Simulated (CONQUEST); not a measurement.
# Energy of TiCl$_{3}$ along an even scaling of the cell

System: TiCl$_{3}$ (P-31m, 16 atoms in the cell).
Method: Kohn-Sham DFT of a periodic cell, PBEsol, PseudoDojo NC PBEsol, no spin polarisation (CONQUEST 1.3).

The 7 runs differ only in the geometry, by an even scaling of the cell at fixed fractional positions. The structure derives from a Materials Project entry.

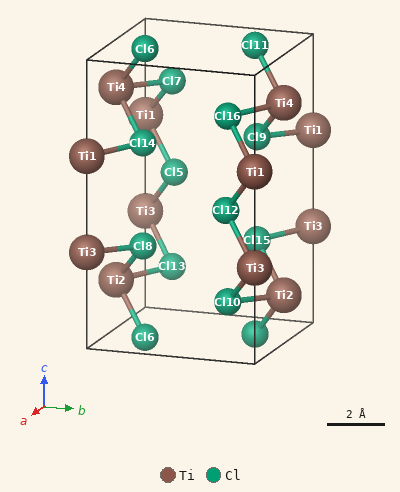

Figure 1. The structure of run 4 (ball-and-stick view of the cell of the calculation, seen slightly off an axis; atoms are numbered from 1 in the order of the input). An atom can appear more than once, as a periodic image.

## Input of run 4
```
IO.Title TiCl3
IO.Coordinates coords.dat
IO.FractionalAtomicCoords T
IO.Iprint 2
IO.Iprint_init 1
General.NumberOfSpecies 2
General.PseudopotentialType hamann
AtomMove.TypeOfRun static
AtomMove.FullStress T
Grid.PointsAlongX 64
Grid.PointsAlongY 72
Grid.PointsAlongZ 120
DM.SolutionMethod diagon
Diag.MPMesh T
Diag.GammaCentred T
Diag.MPMeshX 5
Diag.MPMeshY 4
Diag.MPMeshZ 3
Diag.kT 0.00183747
minE.SCTolerance 1e-6
SC.MaxIters 100
IO.AtomChargeOutput T
%block ChemicalSpeciesLabel
1 47.880 Ti
2 35.450 Cl
%endblock
```

Command:
```bash
OMP_NUM_THREADS=1 Conquest
```

Lattice vectors (Å) and fractional positions of run 4:
```
   6.138477    0.000000    0.000000
   0.000000    6.350038    0.000000
   0.000000    0.000000   10.632154
Ti  0.000000  0.000000  0.666667
Ti  0.500000  0.000000  0.166667
Ti  0.000000  0.000000  0.333333
Ti  0.500000  0.000000  0.833333
Cl  0.143040  0.221929  0.500000
Cl  0.643040  0.221929  0.000000
Cl  0.178480  0.221929  0.821520
Cl  0.678480  0.221929  0.321520
Cl  0.321520  0.778071  0.678480
Cl  0.821520  0.778071  0.178480
Cl  0.356960  0.778071  0.000000
Cl  0.856960  0.778071  0.500000
Cl  0.178480  0.221929  0.178480
Cl  0.678480  0.221929  0.678480
Cl  0.321520  0.778071  0.321520
Cl  0.821520  0.778071  0.821520
```

Run 5 has the same physical settings and fractional positions; its lattice vectors (Å) are:
```
   6.179130    0.000000    0.000000
   0.000000    6.392092    0.000000
   0.000000    0.000000   10.702567
```

## Results, with one run withheld

| run | volume per atom (Å³) | free energy per atom, from the lowest run given (meV) | pressure (GPa) |
| --- | --- | --- | --- |
| 1 | 24.348 | 0.08 | 0.69 |
| 2 | 24.866 | 0.00 | −0.56 |
| 3 | 25.384 | 3.67 | −1.68 |
| 4 | 25.902 | 10.80 | −2.66 |
| 5 | 26.420 | ? | ? |
| 6 | 26.938 | 33.70 | −4.31 |
| 7 | 27.456 | 48.85 | −5.05 |

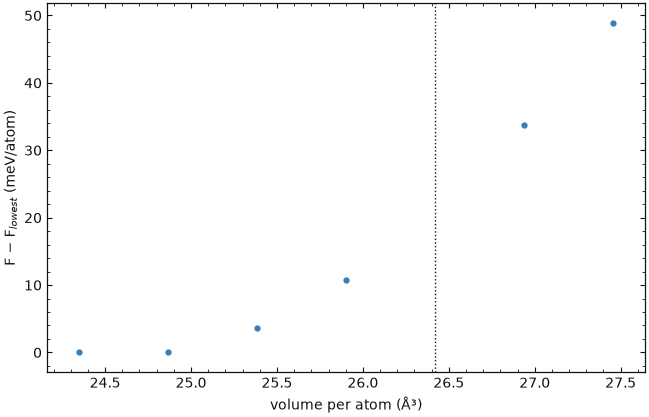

Figure 2. Free energy per atom of the runs given; the dotted line marks run 5.

What should run 5 give?

A cubic polynomial in V^(−2/3) (the Birch–Murnaghan form), fitted to the 6 runs given, misses them by at most 0.02 meV per atom. With x = V^(−2/3) − 0.11460 Å⁻², it reads F = 8.7831 − 5164.2 x + 7.1284e+05 x² + 2.0549e+06 x³ (meV per atom). At run 5 it gives 20.91 meV per atom, and the run itself gives 20.85. The slope of the fit gives a pressure −dF/dV of −3.56 GPa there, and the run prints −3.55 GPa. The fit has its minimum at 24.618 Å³ per atom, where V d²F/dV² gives 59.4 GPa. Cell shape and fractional positions are held, so this is the stiffness under even scaling; the relaxed bulk modulus wasn't computed and can be far lower in a crystal of layers, chains or molecules like this one.

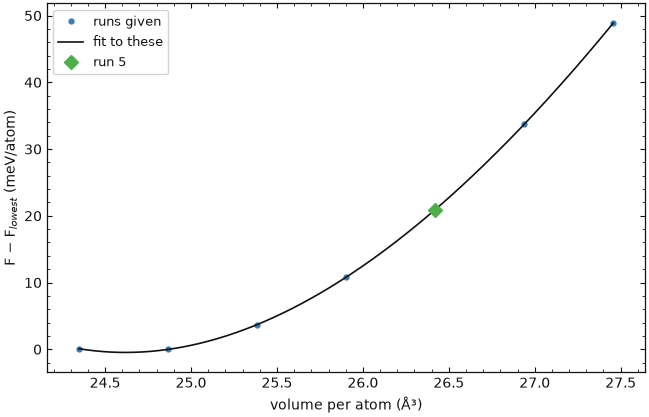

Figure 3. The fit and the withheld run.

## Some lines of the output (run 5)
```
[...]
          DFT Total Energy                 :      -434.281898323301562 Ha
          Free Energy (E-TS)               :      -434.290545294488652 Ha
          DFT Total Energy                 :      -434.281401954620264 Ha
          Free Energy (E-TS)               :      -434.290386543828049 Ha
          DFT Total Energy                 :      -434.282116111899199 Ha
          Free Energy (E-TS)               :      -434.290383460592295 Ha
          DFT Total Energy                 :      -434.282139378493184 Ha
          Free Energy (E-TS)               :      -434.290391990469118 Ha
          DFT Total Energy                 :      -434.281436310602658 Ha
          Free Energy (E-TS)               :      -434.290383690704743 Ha
          DFT Total Energy                 :      -434.282139153339813 Ha
      | Free Energy as E-TS      =      -434.290383690704743 Ha
      |* DFT total energy        =      -434.282139153339813 Ha
    force: Average pressure:     -3.55283473 GPa
```

Notes: With a small basis of atomic orbitals these values can differ much from converged plane-wave results.

Cost: 7 timed runs behind this (PBEsol equation of state) took 2.7 to 3.9 min of wall time each (median 3.2 min), on one thread of AMD EPYC 7R43 (Zen 3). The hosts were shared with other jobs.
